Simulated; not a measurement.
# Calculations on VH₂

## 1. Relaxation

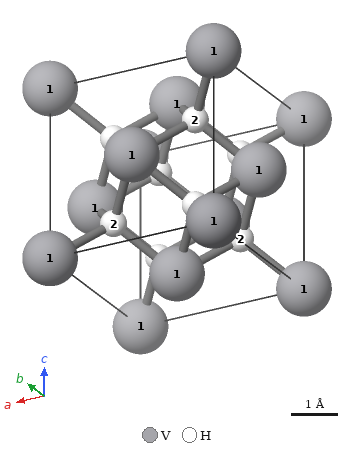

Crystalline VH2 (set up in Fm-3m), before the relaxation. The picture is a ball-and-stick view of the conventional cell (4 times the calculation's cell), seen from a free direction. Lengths and directions refer to the drawn axes.

Case: relaxed at 3 GPa.

Theory: DFT r2SCAN, scalar-relativistic, plane waves, PAW.

Input file:
```yaml
crystal:
  lattice:
    - [0.0, 2.0740995799, 2.0740995799]
    - [2.0740995799, 0.0, 2.0740995799]
    - [2.0740995799, 2.0740995799, 0.0]
  atoms:
    - { symbol: V, position: [0.0, 0.0, 0.0] }
    - { symbol: H, position: [0.25, 0.25, 0.25] }
    - { symbol: H, position: [0.75, 0.75, 0.75] }
basis:
  ecutwfc: 500
kpoints:
  mp_grid: { grid: [16, 16, 16] }
hamiltonian:
  xc: r2scan
scf:
  occupations: { method: gaussian, width: 0.1 }
output:
  forces: true
  stress: true
  eigenvalues: true
relax:
  adjacent_minimum: "off"
  f_tol: 0.008
  max_steps: 50
  cell: { stress_tol: 0.08, p_target: 3.0 }
```

Command:
```bash
dft run input.yaml --threads 1 --pin off --max-ram 2560MiB --backend cpu --events-out ev --progress --plain --runs-dir out
```

Q: Where does the relaxation end?

A: No atom moves by more than 0.005 Å relative to the cell. Cell: a = b = c 4.148 → 4.166 Å (+0.4 %). Volume +1.3 %. Near-neighbour distances that change, for instance: V1–V1 2.933 → 2.946 Å, V1–H2 1.796 → 1.804 Å. The space group stays Fm-3m (No. 225). The energy falls by 6.1 meV per cell of the calculation in 1 accepted move (2 points after the start). With the target pressure of 3 GPa, the enthalpy E + pV changes by −1.8 meV per cell of the calculation. All forces vanish by symmetry, so only the cell relaxes. The pressure goes from 5.55 to 2.97 GPa. At 1 point the geometry stayed and the basis and grid were re-selected for the new cell (energy shift of 0.2 meV per cell of the calculation at most each time). Cost: 14 s on 1 thread of Arm Neoverse V1 (shared host), peak memory 0.39 GiB.

Step by step:

```json
{"step": "0", "E − E(0), meV/atom": "0.00", "pressure, GPa": "5.55", "volume, Å³/atom": "5.948", "note": ""}
{"step": "1", "E − E(0), meV/atom": "-1.96", "pressure, GPa": "2.96", "volume, Å³/atom": "6.025", "note": ""}
{"step": "2", "E − E(0), meV/atom": "-2.03", "pressure, GPa": "2.97", "volume, Å³/atom": "6.025", "note": "same geometry, new basis"}
```

## 2. Relaxation

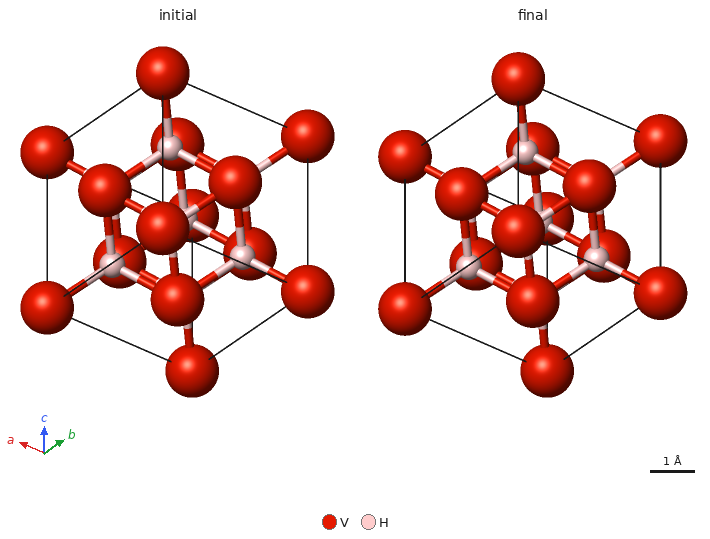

The structure of a crystal of VH2 (set up in Fm-3m) before (left) and after (right) a relaxation, at one scale.

The picture is a ball-and-stick view of the conventional cell (4 times the calculation's cell), seen from a free direction. Lengths and directions refer to the drawn axes.

Method: DFT r2SCAN, scalar-relativistic, plane waves, PAW.

The input:
```yaml
crystal:
  lattice:
    - [0.0, 2.1355, 2.1355]
    - [2.1355, 0.0, 2.1355]
    - [2.1355, 2.1355, 0.0]
  atoms:
    - { symbol: V, position: [0.0, 0.0, 0.0], spin: 1.04 }
    - { symbol: H, position: [0.25, 0.25, 0.25] }
    - { symbol: H, position: [0.75, 0.75, 0.75] }
basis:
  ecutwfc: 500
kpoints:
  mp_grid: { grid: [16, 16, 16] }
hamiltonian:
  xc: r2scan
scf:
  occupations: { method: gaussian, width: 0.1 }
output:
  forces: true
  stress: true
  eigenvalues: true
  populations: true
magnetization:
  spin_polarized: true
relax:
  adjacent_minimum: "off"
  f_tol: 0.005
  max_steps: 80
  cell: { stress_tol: 0.05 }
```

Launched with:
```bash
dft run input.yaml --threads 1 --pin off --max-ram 2560MiB --backend cpu --events-out ev --progress --plain --runs-dir out
```

**What changed between the two?**

After 4 accepted moves (7 points after the start) the energy has fallen by 7.0 meV per atom. All forces vanish by symmetry, so only the cell relaxes. Pressure: −2.23 GPa at the start and 0.00 GPa at the end. The line search rejected the trial step at point 3 of the run, counted from 0. At 2 points the geometry stayed and the basis and grid were re-selected for the new cell (energy shift of 0.2 meV per atom at most each time). The atoms keep their places relative to the cell (all moves are under 0.005 Å). Cell: a = b = c 4.271 → 4.188 Å (−2.0 %). Volume −5.8 %. Near-neighbour distances that change, for instance: V1–V1 3.020 → 2.961 Å, V1–H2 1.849 → 1.813 Å. The space group stays Fm-3m (No. 225). The program noted that the starting moments weren't kept.

## 3. A change

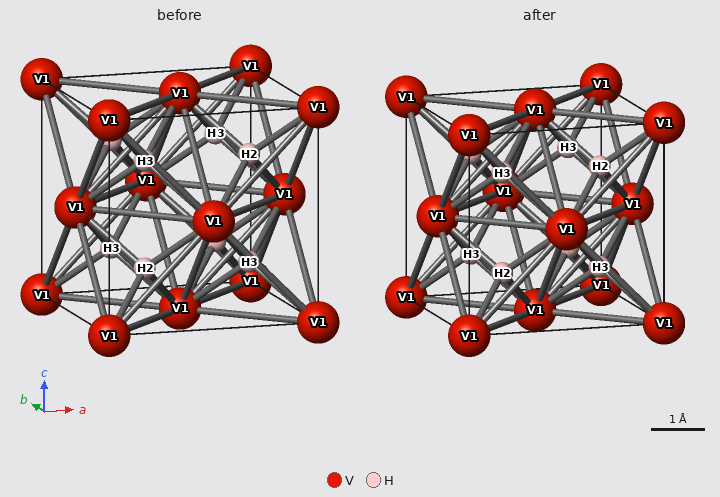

Left: solid VH2 (set up in Fm-3m). Right: the same structure after one change, at the same scale. The picture is a ball-and-stick view of the conventional cell (4 times the calculation's cell), seen slightly off an axis. Lengths and directions refer to the drawn axes.

Theory: DFT r2SCAN, scalar-relativistic, plane waves, PAW. Set-up: plane-wave cutoff 500 eV; occupations gaussian; smearing width 0.1 eV. The k-mesh is chosen for each cell (16×16×16, 18×18×18). Spin polarisation is switched on in some of the runs only.

The crystal is put under a hydrostatic pressure of 60 GPa. Cell and atoms are relaxed at that pressure.

**And its effect?**

Energy change: +183 meV per atom. (The two runs use different k-meshes.) Pressure: 0.0 GPa before, 60.0 GPa after. The volume changes by −19.1 %, with a = b = c 4.188 → 3.902 Å (−6.8 %). No atom moves by more than 0.005 Å relative to the cell. Among the bonded contacts that change: V–V 2.961 → 2.759 Å, H–V 1.813 → 1.690 Å. The space group stays Fm-3m (No. 225).

## 4. Series

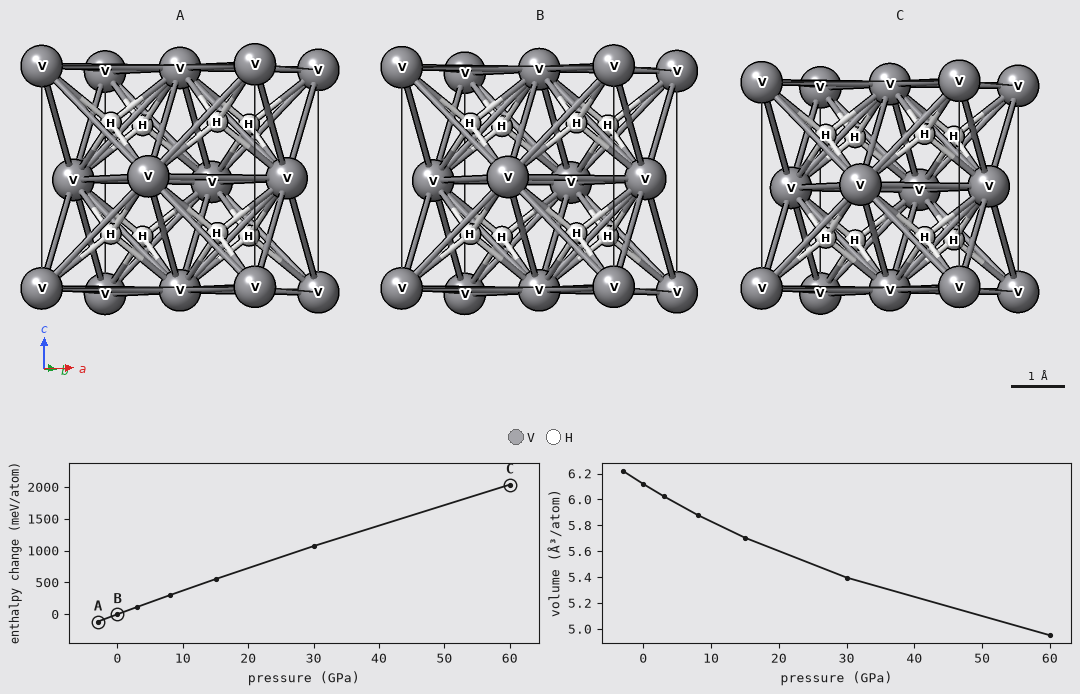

Members of a series of calculations on a crystal of VH$_{2}$ (set up in Fm-3m), marked on the first curve. A ball-and-stick model of the conventional cell (4 times the calculation's cell), seen from a free direction. Lengths and directions refer to the drawn axes.

The calculation used an electronic-structure code, DFT r2SCAN, scalar-relativistic, plane waves, PAW. (plane-wave cutoff 500 eV; occupations gaussian; smearing width 0.1 eV) The k-mesh is chosen for each cell (16×16×16, 18×18×18). Spin polarisation is switched on in some of the runs only.

Question: How does the crystal respond to pressure?

Answer: The structure is relaxed at several pressures. A (pressure −3.0 GPa): enthalpy change −116 meV/atom, volume 6.22 Å³ per atom. B (pressure 0.0 GPa): enthalpy change 0.0 meV/atom, volume 6.12 Å³ per atom. C (pressure 60.0 GPa): enthalpy change 2037 meV/atom, volume 4.95 Å³ per atom. The rest compares A with C. The volume changes by −20.4 %, with a = b = c 4.210 → 3.902 Å (−7.3 %). Among the bonded contacts that change: V–V 2.977 → 2.759 Å, H–V 1.823 → 1.690 Å.
